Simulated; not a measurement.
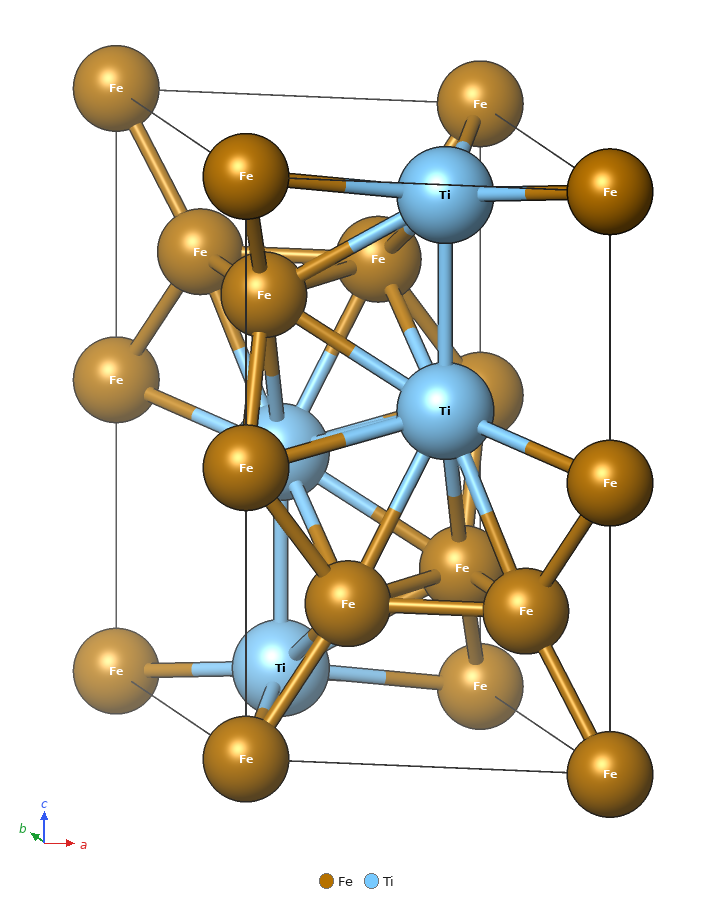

An orthographic ball-and-stick view of the structure, slightly off an axis. The simulation cell is drawn as a box.

```
CELL_PARAMETERS angstrom
4.77272 0.00000 0.00000
-2.38636 4.13329 0.00000
0.00000 0.00000 7.79497
ATOMIC_POSITIONS crystal
Fe 0.00000 0.00000 0.00000
Fe 0.00000 0.00000 0.50000
Ti 0.33330 0.66670 0.06470
Ti 0.66660 0.33330 0.56470
Ti 0.33330 0.66670 0.43530
Ti 0.66670 0.33340 0.93530
Fe 0.82950 0.65900 0.25000
Fe 0.17050 0.82950 0.75000
Fe 0.34100 0.17050 0.25000
Fe 0.17050 0.34100 0.75000
Fe 0.82950 0.17050 0.25000
Fe 0.65900 0.82950 0.75000
```

Electronic-structure method: unnamed code, DFT, PAW plane waves, PBE. Parameters: cutoff 420 eV, Brillouin-zone sampling on an 8×8×5 mesh, Fermi-Dirac smearing of 0.1 eV, no spin polarisation (a spin-restricted run, not always the ground state).

### What does a Bader analysis give?

Ti +1.26 e; Fe -0.63 e.

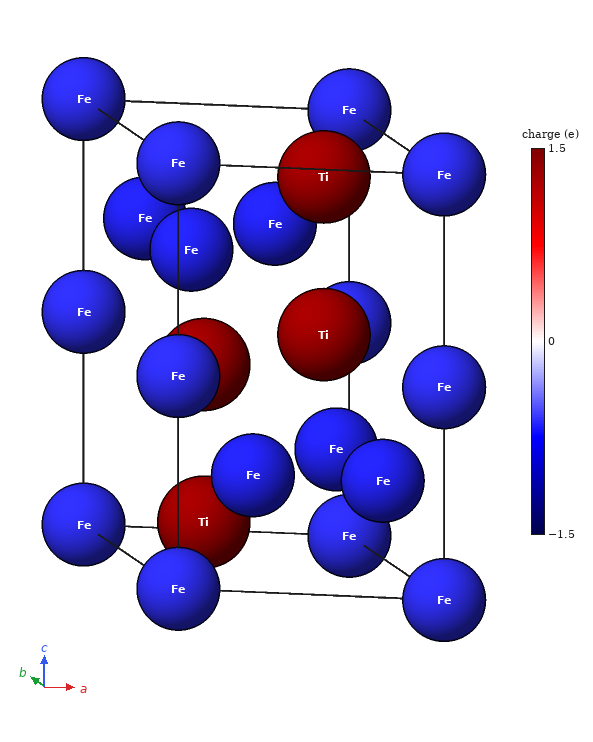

The atoms coloured by those charges.

Note that this is a structure as deposited in the Crystallography Open Database, scaled to 98.6 % of the listed volume, and that it hasn't been relaxed. The program was used for an electronic-structure calculation on it.

At this level of theory the cell isn't at rest (stretched, at -9 GPa), so its distances can differ from those at equilibrium, the more so the softer the solid.

The run behind this (12 atoms in its input) took 2 min on one thread (processor not recorded). The program was a development build.
